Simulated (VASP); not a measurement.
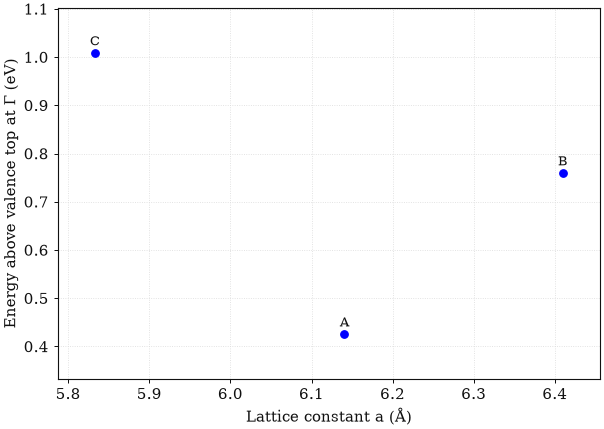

Lowest conduction level at Γ, counted from the valence-band top at Γ, for three zincblende crystals against the lattice constant, each in its database cell. All by VASP with PBEsol, without spin-orbit coupling, no moments; potentials: VASP PAW PBE potentials, release 64 (Cd, S); VASP PAW PBE potentials, release 64 (Cd, Se); VASP PAW PBE potentials, release 64 (Te, Cd).

Which letter is which compound? They are CdS, CdTe and CdSe.

A is CdSe; B is CdTe; C is CdS.

How does the value at Γ change from S to Te?

CdS 1.01, CdSe 0.43 and CdTe 0.76 eV: it doesn't move in one direction down the group.

```csv
compound,a (Å),k mesh,Γ (eV)
CdS,5.833,8×8×8,1.01
CdSe,6.141,8×8×8,0.43
CdTe,6.410,7×7×7,0.76
```

The PAW data sets were made with another functional. LDA, GGA and most meta-GGA functionals understate gaps. Spin-orbit coupling is left out, which matters for Te and Se. The usual form of CdS is wurtzite, though both occur. The usual form of CdSe is wurtzite, though both occur. The cells aren't all at rest for this functional, so they lie at different pressures.

Cost: 3 timed runs behind this (PBEsol single point; inputs of 2 atoms) needed 11 to 17 s of wall time each, on one MPI rank of various AMD EPYC and Intel Xeon processors. Launch command: `mpirun -np 1 vasp_std > vasp.out`. The hosts were shared with other jobs, which can slow a run.
